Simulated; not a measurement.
HgPt: several calculations on one system

## 1. Relaxation

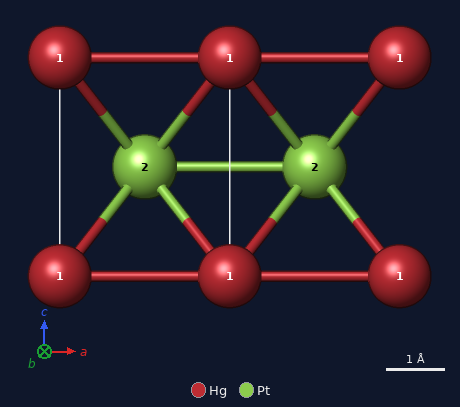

This is the input geometry for a relaxation of a crystal of HgPt (set up in P4/mmm). The picture is a ball-and-stick view of the cell of the calculation, repeated 2 × 1 × 1 with one cell outlined, seen along the b axis.

Theory: DFT PBEsol, scalar-relativistic, plane waves, PAW.

The input:
```yaml
crystal:
  lattice:
    - [2.971, 0.0, 0.0]
    - [0.0, 2.971, 0.0]
    - [0.0, 0.0, 3.825]
  atoms:
    - { symbol: Hg, position: [0.0, 0.0, 0.0] }
    - { symbol: Pt, position: [0.5, 0.5, 0.5] }
basis:
  ecutwfc: 420
kpoints:
  mp_grid: { grid: [14, 14, 12] }
hamiltonian:
  xc: pbesol
scf:
  occupations: { method: gaussian, width: 0.1 }
output:
  forces: true
  stress: true
  eigenvalues: true
relax:
  adjacent_minimum: "off"
  f_tol: 0.005
  max_steps: 80
  cell: { stress_tol: 0.05 }
```

Q: What does the optimiser find from here?

A: No atom moves by more than 0.005 Å relative to the cell. The drawn cell changes as follows: a = b 2.971 → 2.977 Å (+0.2 %), c 3.825 → 3.872 Å (+1.2 %); the volume changes by +1.6 %. Near-neighbour distances that change, for instance: Hg1–Pt2 2.841 → 2.860 Å, Hg1–Hg1 2.971 → 2.977 Å, Pt2–Pt2 2.971 → 2.977 Å. The space group stays P4/mmm (No. 123). The energy falls by 2.8 meV per atom in 3 accepted moves (5 points after the start). All forces vanish by symmetry, so only the cell relaxes. The pressure goes from 3.04 to 0.00 GPa. The line search rejected the trial step at point 1 of the run, counted from 0. The SCF was repeated once at an unchanged geometry on a basis and grid sized afresh for the cell, which shifted the energy by 0.1 meV per atom at most.

Step by step:

```
step  E − E(0), meV/atom  pressure, GPa  volume, Å³/atom                      note
   0                0.00           3.04           16.881                          
   1                8.24          -5.51           17.757                  rejected
   2               -2.65          -0.26           17.184                          
   3               -2.71          -0.04           17.162                          
   4               -2.72           0.00           17.158                          
   5               -2.81           0.00           17.158  same geometry, new basis
```

After the run, drawn alike:

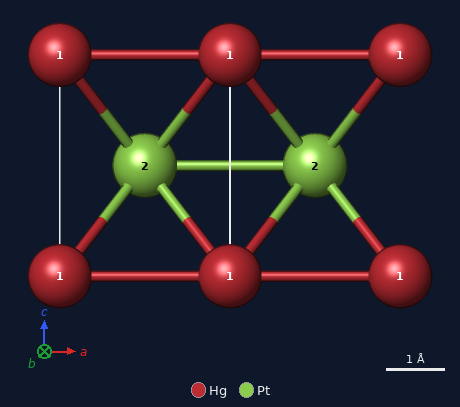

## 2. Relaxation

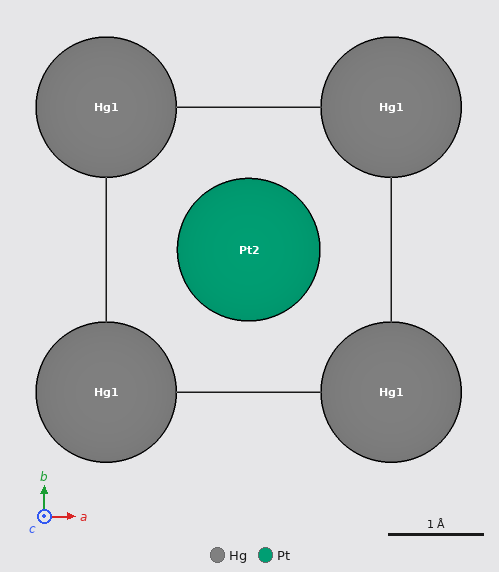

Crystalline HgPt (set up in P4/mmm), before the relaxation. A spheres-only model of the cell of the calculation, seen along the c axis.

Case: uniaxial strain along c of -3.0 %; a, b and atoms relaxed.

Theory: DFT PBEsol, scalar-relativistic, plane waves, PAW.

The input:
```yaml
crystal:
  lattice:
    - [2.9994332683, 0.0, 0.0]
    - [0.0, 2.9994332683, 0.0]
    - [0.0, 0.0, 3.7556479732]
  atoms:
    - { symbol: Hg, position: [0.0, 0.0, 0.0] }
    - { symbol: Pt, position: [0.5, 0.5, 0.5] }
basis:
  ecutwfc: 420
kpoints:
  mp_grid: { grid: [14, 14, 12] }
hamiltonian:
  xc: pbesol
scf:
  occupations: { method: gaussian, width: 0.1 }
output:
  forces: true
  stress: true
  eigenvalues: true
relax:
  adjacent_minimum: "off"
  f_tol: 0.008
  max_steps: 40
  cell: { stress_tol: 0.05, fix: [c, angles] }
```

Q: What does the optimiser find from here?

A: No atom moves by more than 0.005 Å relative to the cell. The volume changes by +1.1 %, with a = b 2.999 → 3.017 Å (+0.6 %), c unchanged at 3.756 Å. Some distances before and after: Hg1–Hg1 2.999 → 3.017 Å, Pt2–Pt2 2.999 → 3.017 Å, Hg1–Pt2 2.833 → 2.842 Å. The space group stays P4/mmm (No. 123). The energy falls by 2.6 meV per cell of the calculation in 2 accepted moves (4 points after the start). All forces vanish by symmetry, so only the cell relaxes. The pressure goes from 2.96 to 0.83 GPa. The line search rejected the trial step at point 1 of the run, counted from 0. At 1 point the geometry stayed and the basis and grid were re-selected for the new cell (energy shift of 0.1 meV per cell of the calculation at most each time).

## 3. A change

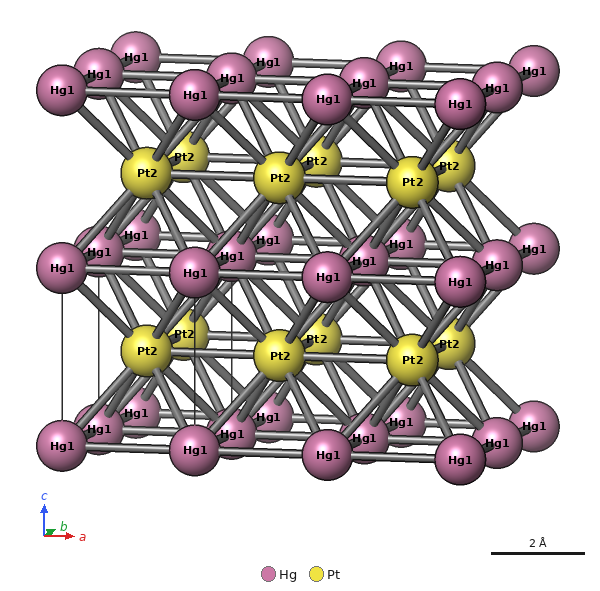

The starting point is solid HgPt (set up in P4/mmm). Style: ball-and-stick. Shown: the cell of the calculation, repeated 3 × 2 × 2 with one cell outlined, slightly off an axis.

Level of theory: DFT PBEsol, scalar-relativistic, plane waves, PAW. Set-up: plane-wave cutoff 420 eV; k-point mesh 14 × 14 × 12; occupations gaussian; smearing width 0.1 eV; no spin polarisation.

Change: Uniaxial strain along c, −2.0 %, is applied. The a and b axes and the atoms are relaxed.

Input
```yaml
crystal:
  lattice:
    - [2.9919905059, 0.0, 0.0]
    - [0.0, 2.9919905059, 0.0]
    - [0.0, 0.0, 3.7943659936]
  atoms:
    - { symbol: Hg, position: [0.0, 0.0, 0.0] }
    - { symbol: Pt, position: [0.5, 0.5, 0.5] }
basis:
  ecutwfc: 420
kpoints:
  mp_grid: { grid: [14, 14, 12] }
hamiltonian:
  xc: pbesol
scf:
  occupations: { method: gaussian, width: 0.1 }
output:
  forces: true
  stress: true
  eigenvalues: true
relax:
  adjacent_minimum: "off"
  f_tol: 0.008
  max_steps: 40
  cell: { stress_tol: 0.05, fix: [c, angles] }
```

> What does the calculation give for the changed structure?

The energy rises by 1.7 meV per atom. Pressure: 0.0 GPa before, 0.6 GPa after. The principal stresses (compression positive) are 1.7 GPa along c and none across it. The drawn cell changes as follows: a = b 2.977 → 3.003 Å (+0.9 %), c 3.872 → 3.794 Å (−2.0 %); the volume changes by −0.3 %. No atom moves by more than 0.005 Å relative to the cell. Near-neighbour distances before and after: Hg–Hg 2.977 → 3.003 Å, Pt–Pt 2.977 → 3.003 Å, Hg–Pt 2.860 → 2.848 Å. The space group stays P4/mmm (No. 123).

Drawn alike, the variant:

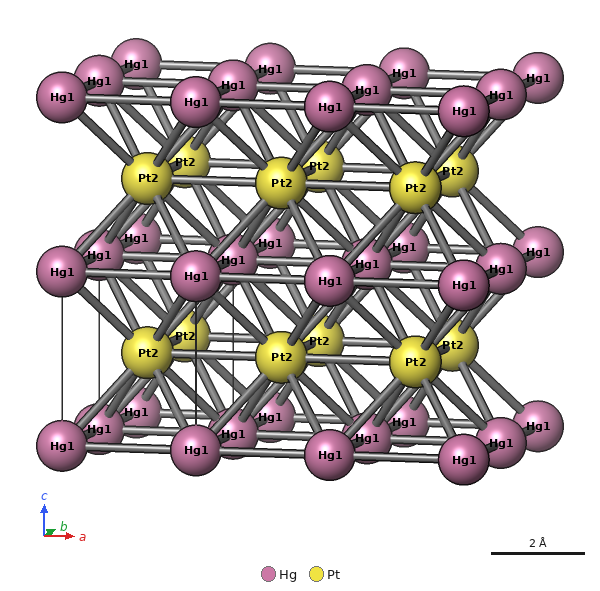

## 4. Series

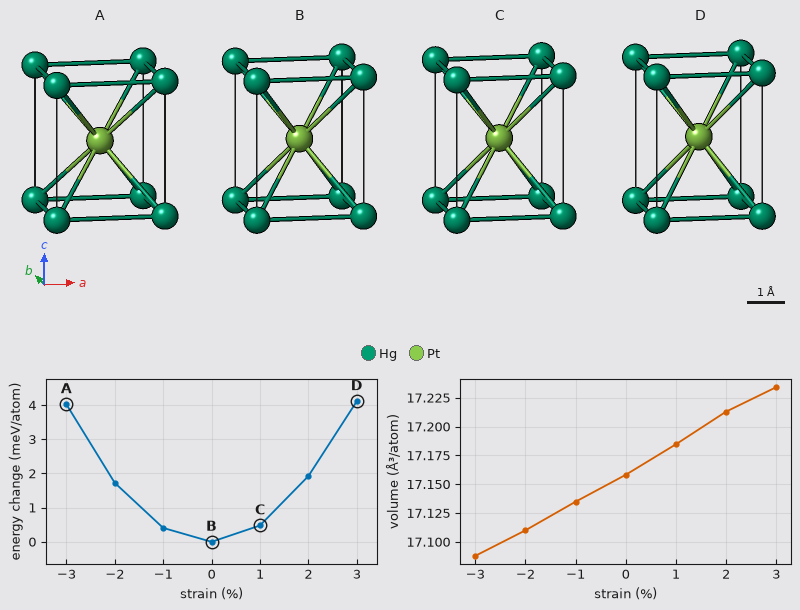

Members of a series of calculations on solid HgPt (set up in P4/mmm), marked on the first curve. A ball-and-stick model of the cell of the calculation, seen slightly off an axis.

Method: DFT PBEsol, scalar-relativistic, plane waves, PAW. Set-up: plane-wave cutoff 420 eV; k-point mesh 14 × 14 × 12; occupations gaussian; smearing width 0.1 eV; no spin polarisation.

Question: Describe the series.

Answer: Uniaxial strain along c; a, b and atoms relaxed. A (strain −3.0 %): energy change 4.0 meV/atom, volume 17.09 Å³ per atom. B (strain 0.0 %): energy change 0.0 meV/atom, volume 17.16 Å³ per atom. C (strain 1.0 %): energy change 0.5 meV/atom, volume 17.18 Å³ per atom. D (strain 3.0 %): energy change 4.1 meV/atom, volume 17.23 Å³ per atom. The rest compares A with D. Cell: a = b 3.017 → 2.940 Å (−2.5 %), c 3.756 → 3.988 Å (+6.2 %). Volume +0.9 %. Among the bonded contacts that change: Hg–Hg 3.017 → 2.940 Å, Pt–Pt 3.017 → 2.940 Å, Hg–Pt 2.842 → 2.881 Å.

Wall times with 2 atoms in the input, where recorded: PBEsol single point, 6.9 s; PBEsol cell relaxation (7 runs), 31 to 45 s each. They ran on one thread of Arm Neoverse V2 (where recorded). Launch command of the longest: `dft run input.yaml --threads 1 --pin off --max-ram 3072MiB --backend cpu --events-out ev --progress --plain --runs-dir out`. This isn't a like-for-like benchmark. Some hosts were shared, and the program was a development build.
